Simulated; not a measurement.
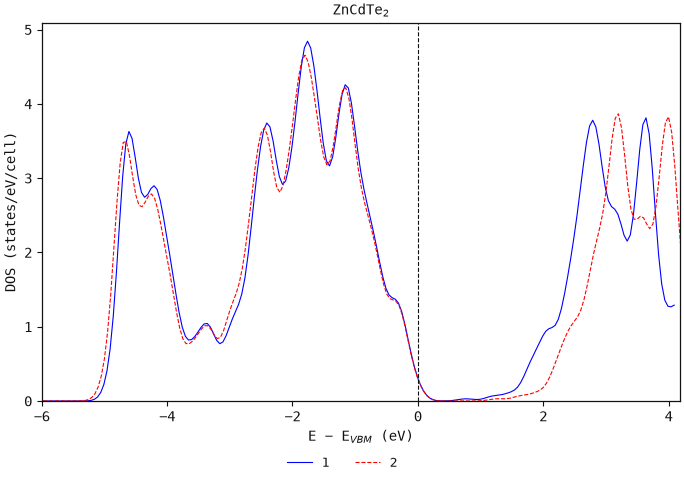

Total densities of states of ZnCdTe₂, space group R3m, 4 atoms in the cell, uniaxial (z) strain −1.0%, by two methods on the same cell. The curves are built from the levels of the k mesh with Gaussians 0.3 eV wide, which also blur the band edges. Each is counted from its own valence-band top.

Which curve is which? The methods: r2SCAN, PBE.

1 is PBE; 2 is r2SCAN. PBE gives a gap of 0.77 eV and r2SCAN gives a gap of 1.27 eV.

Settings. PBE: DFT, PBE, plane waves, PAW, no spin polarisation, 6×6×6 k mesh, 420 eV cutoff, Fermi-Dirac smearing of 0.02 eV. r2SCAN: DFT, r2SCAN, plane waves, PAW, no spin polarisation, 6×6×6 k mesh, 500 eV cutoff.

Spin-orbit coupling is left out, which matters for Te.

Wall times with 4 atoms in the input: PBE single point, 6.2 s; r2SCAN single point, 12 s. They ran on 4 threads of Arm Neoverse V1. This isn't a like-for-like benchmark. The hosts were shared, so the times are rough. The program was a development build.
